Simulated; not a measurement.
The input:

```
crystal:
  lattice:
    - [0.0, 4.470836, 4.470836]
    - [4.470836, 0.0, 4.470836]
    - [4.470836, 4.470836, 0.0]
  atoms:
    - { symbol: F, position: [0.78, 0.22, 0.22] }
    - { symbol: F, position: [0.22, 0.78, 0.22] }
    - { symbol: F, position: [0.22, 0.78, 0.78] }
    - { symbol: F, position: [0.78, 0.22, 0.78] }
    - { symbol: F, position: [0.22, 0.22, 0.78] }
    - { symbol: F, position: [0.78, 0.78, 0.22] }
    - { symbol: Rb, position: [0.25, 0.25, 0.25] }
    - { symbol: Rb, position: [0.75, 0.75, 0.75] }
    - { symbol: K, position: [0.5, 0.5, 0.5] }
    - { symbol: Cr, position: [0.0, 0.0, 0.0] }
kpoints:
  mp_grid: { grid: [5, 5, 5], shift: [0, 0, 0] }
  band_path:
    path:
      - [0.0, 0.0, 0.0]
      - [0.5, 0.0, 0.5]
      - [0.625, 0.25, 0.625]
      - [0.375, 0.375, 0.75]
      - [0.0, 0.0, 0.0]
      - [0.5, 0.5, 0.5]
      - [0.5, 0.25, 0.75]
      - [0.5, 0.0, 0.5]
    npoints: 8
magnetization:
  spin_polarized: true
scf:
  occupations: { method: fermi_dirac, width: 0.02 }
  lower_state_search: "off"
  max_iter: 200
hamiltonian:
  pseudopotentials: { kind: paw }
  xc: pbe
  hubbard:
    projectors: all-electron-ortho-atomic
    sites:
      - { species: Cr, l: d, u_eff: 6.72 }
      - { species: F, l: p, u_eff: 0.0 }
    v: [{ species: [Cr, F], l: [d, p], v: 0.87, r_cut: 2.361 }]
basis:
  ecutwfc: 420
  fft_grid_basis: typed
output:
  forces: true
  stress: true
  eigenvalues: true
  bader: true
  populations: true
  elf: true
  write_potential: true
  volumetric_format: npy
  dos:
    e_range: [-12, 8]
    de: 0.05
    projected: { site_lists: { Cr: [Cr], F: [F], K: [K], Rb: [Rb] } }
checkpoint:
  read: saved_state
```

What Bader charges does it give?

The Bader charges are Cr +2.03 e, Rb +0.91 e, K +0.87 e and F −0.79 e. Summed over the cell, Cr gives up most (2.0 e) and F takes most (4.7 e). Rb has the largest basins, 27.3 Å³ on average, and Cr the smallest, 8.0 Å³.

The atoms aren't at rest in this cell (largest force 0.4 eV/Å), so the relaxed material can differ.

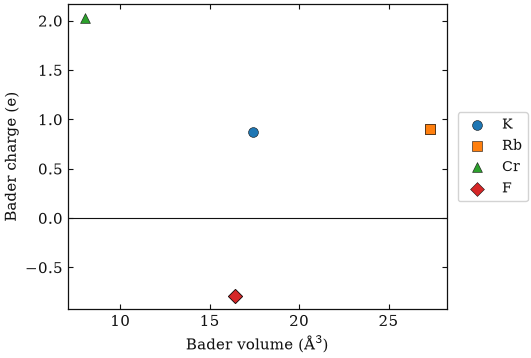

Bader charges of the atoms (positive: electrons lost), against the volumes of their basins.

Cost: the run behind this (10 atoms in its input) took 76 s of wall time on 2 threads (processor not recorded). The program was a development build.
